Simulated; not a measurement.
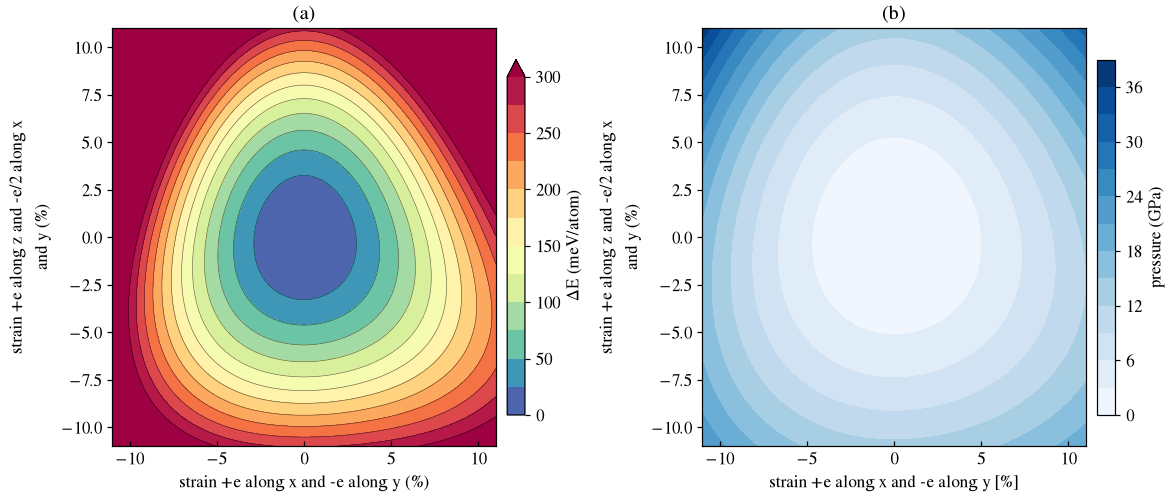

Rh (P6_3/mmc, No. 194; 4 atoms in the cell). 
- The energy is mapped over two homogeneous strains (x along [1 0 0], y along [1 2 0], z along [0 0 1] of the conventional cell).
- Coordinates scanned: (1) strain +e along x and -e along y; (2) strain +e along z and -e/2 along x and y.
- Nothing is relaxed (fractional coordinates fixed).
- The grid has 7 × 7 points.
- Points are written as (first, second).
- Energies: meV/atom, counted from the lowest grid point.
- These are results of DFT PBEsol, scalar-relativistic, plane waves, PAW, not measurements. Settings: cutoff 420 eV, k-mesh 18×18×6 in the order of the run's cell vectors, gaussian smearing 0.15 eV, no spin polarisation.

Panel (a) is the energy; panel (b) is the computed pressure, in GPa.

The picture shows filled contours, one colour for all values above the top of the scale. Between grid points the surface is interpolated.

**How does the pressure vary over the map, and what is it at the lowest grid point?**

It runs from 0.1 GPa at (0.0 %, 0.0 %) to 38.0 GPa at (−11.0 %, 11.0 %). At the lowest grid point, (0.0 %, 0.0 %), it is 0.1 GPa.

```
second ↓, first →  −11.0  −7.3  −3.7   0.0   3.7   7.3  11.0
             11.0   38.0  23.7  15.7  13.2  15.4  21.7  31.3
              7.3   27.9  15.1   8.0   5.8   7.8  13.4  21.9
              3.7   21.1   9.7   3.4   1.5   3.3   8.2  15.7
              0.0   17.3   7.4   1.8   0.1   1.7   6.0  12.5
             −3.7   16.6   7.9   3.1   1.6   3.0   6.7  12.1
             −7.3   18.8  11.3   7.2   5.9   7.0  10.0  14.7
            −11.0   23.7  17.2  13.8  12.7  13.6  16.0  20.0
```

PAW datasets: the set soft_1.

Timing: the run behind this (4 atoms in its input) took 17 min (wall time) on 2 threads of Arm Neoverse V1. Command: `dft run input.yaml --threads 2 --pin off --max-ram 4096MiB --backend cpu --events-out ev --progress --plain --runs-dir out`. The host was shared with other jobs. The program was a development build.
